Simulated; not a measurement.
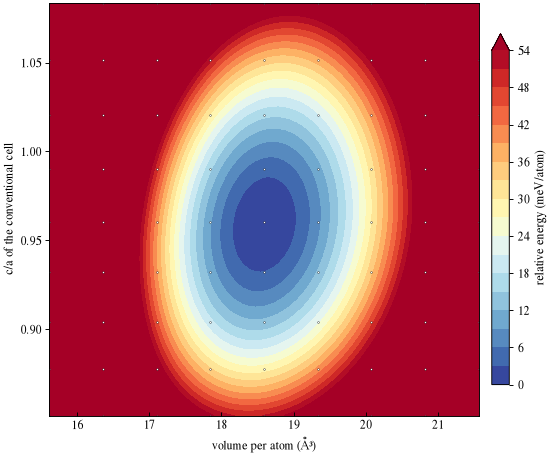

YSi₂ (P6/mmm, No. 191; 3 atoms in the cell). The energy is mapped over volume and the cell's shape. The first coordinate is: volume per atom; the second: c/a of the conventional cell. Nothing is relaxed (symmetry fixes all fractional coordinates). The scan uses a 9 × 9 grid. Points are written as (first, second). All energies are given in meV/atom relative to the lowest grid point. These are results of an electronic-structure code, DFT PBEsol, scalar-relativistic, plane waves, PAW, not measurements. Settings: cutoff 420 eV, k-mesh 12×12×12, methfessel-paxton smearing 0.35 eV, no spin polarisation.

The picture shows filled contours, dots at the grid points, one colour for all values above the top of the scale. Between grid points the surface is interpolated.

Estimate the position of the minimum and the force constants in these coordinates.

Answer. The interpolated minimum is at volume per atom ≈ 18.59 Å³, c/a of the conventional cell ≈ 0.959. The curvatures there are about 0.093 eV/(Å³)² and 26 eV, with a cross term of about −0.22 eV/Å³ (per cell of 3 atoms). Round the minimum the two coordinates are weakly coupled (coupling −0.14 in units of the two stiffnesses).

The run behind this (3 atoms in its input) took 6.3 min (wall time) on one thread of Arm Neoverse V2. Launch command: `dft run input.yaml --threads 1 --pin off --max-ram 2048MiB --backend cpu --events-out ev --progress --plain --runs-dir out`. The host was shared, and the program was a development build.
